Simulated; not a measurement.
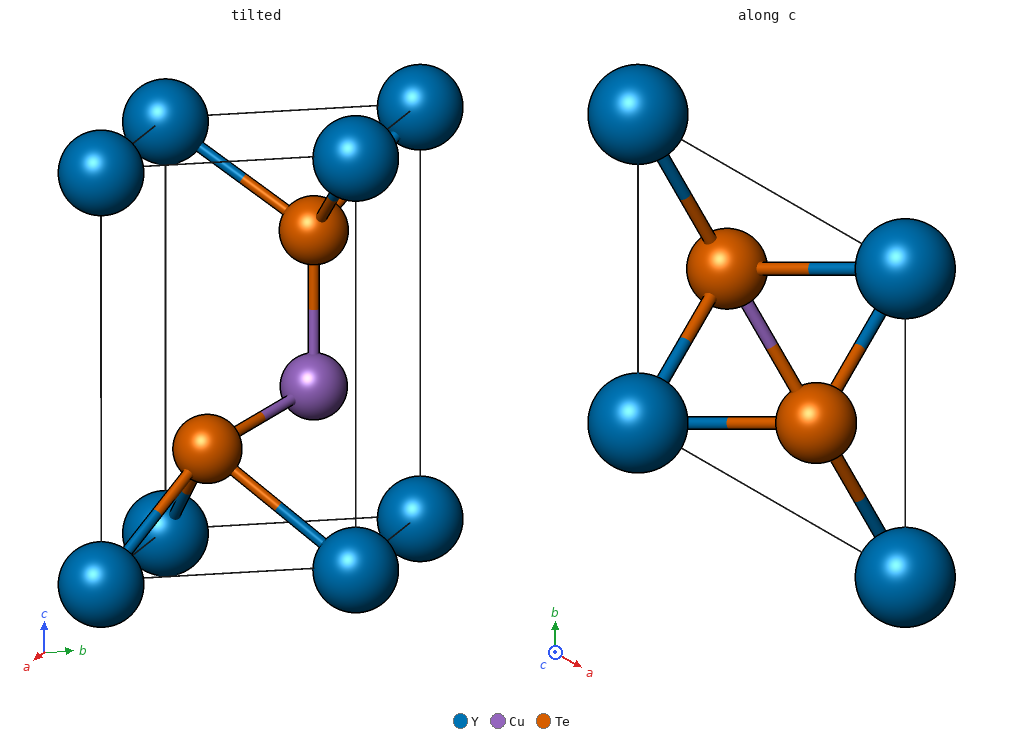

This ball-and-stick model is shown slightly off an axis and along the c axis. The wireframe shows the conventional unit cell.

YCuTe2, space group P3m1 (No. 156), a = 4.348 Å, b = 4.348 Å, c = 6.895 Å, α = 90.00°, β = 90.00°, γ = 120.00°. It goes back to a structure listed in the Materials Project. Earlier steps of the study, as a rule a relaxation of our own, may have changed the cell and positions, so they can lie some per cent off the listed ones. It went into a calculation with the program.

This one geometry was computed with an electronic-structure code (DFT, plane waves, PAW) at three levels of theory: r2SCAN, HSE06 and PBE. It was relaxed beforehand with r2SCAN.

How does the band gap change with the level of theory?

Answer. PBE: a gap of 0.56 eV, indirect; r2SCAN: a gap of 0.83 eV, indirect; HSE06: a gap of 1.19 eV, indirect.

Collect the results in a table.

Answer.
| level | cutoff (eV) | k-mesh of the run's cell | gap (eV) | pressure (GPa) |
| --- | --- | --- | --- | --- |
| r2SCAN | 500 | 12×12×4 | 0.83 | 0.0 |
| HSE06 | 420 | 6×6×4 | 1.19 | 0.3 |
| PBE | 420 | 12×12×4 | 0.56 | 0.6 |

Gaps are taken on the k-mesh or band path of each run.

Wall-clock times with 4 atoms in the input: PBE single point, 10 s; r2SCAN single point, 21 s; HSE06 single point, 2.9 min. They ran on 4 threads of Arm Neoverse V1. Each time covers all that its run computed. The hosts were shared with other jobs. The program was a development build.
